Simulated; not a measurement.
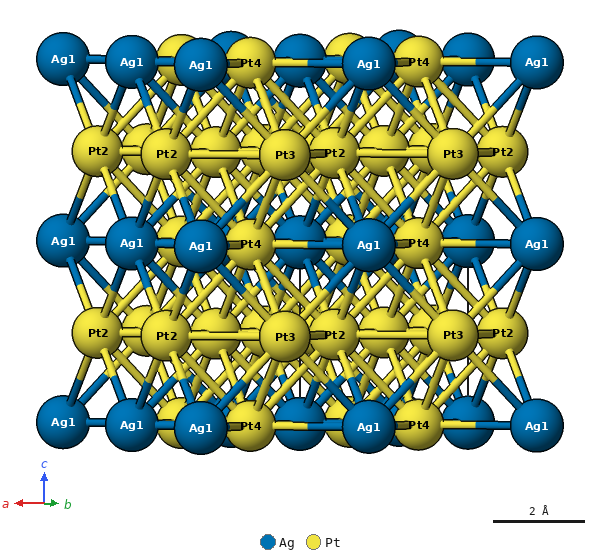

This is solid AgPt3 (set up in Pm-3m). The picture is a ball-and-stick view of the cell of the calculation, repeated 2 × 2 × 2 with one cell outlined, seen from a free direction.

All numbers below come from DFT PBE, scalar-relativistic, plane waves, PAW. Settings: plane-wave cutoff 420 eV; k-point mesh 10 × 10 × 10; occupations gaussian; smearing width 0.1 eV; no spin polarisation.

The variant: All lengths are scaled by −4.2 % (volume −12.0 %), the atoms keeping their fractional coordinates. No relaxation follows.

What is the effect?

Near-neighbour distances before and after: Ag–Pt 2.828 → 2.710 Å, Pt–Pt 2.828 → 2.710 Å. The space group stays Pm-3m (No. 221). The energy rises by 191 meV per atom. Pressure: 0.0 GPa before, 36.7 GPa after. All forces vanish by symmetry.

Drawn alike, the variant:

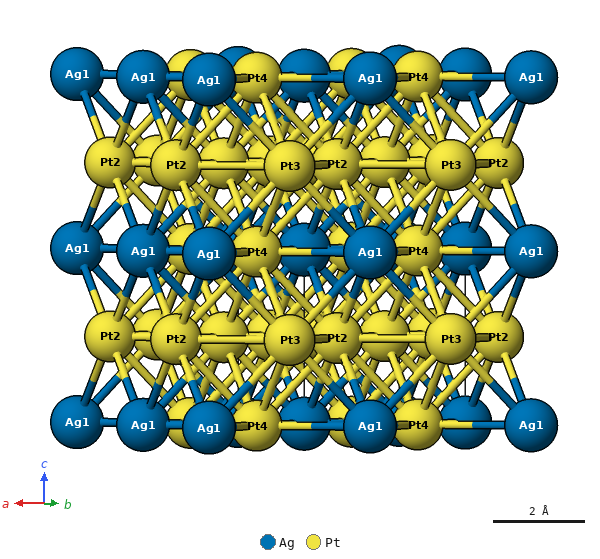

Timing: of two timed runs behind this (PBE single point; inputs of 4 atoms), the shorter took 6.5 s of wall time and the longer 46 s, on one thread of Arm Neoverse V1. The hosts were shared with other jobs. The program was a development build.
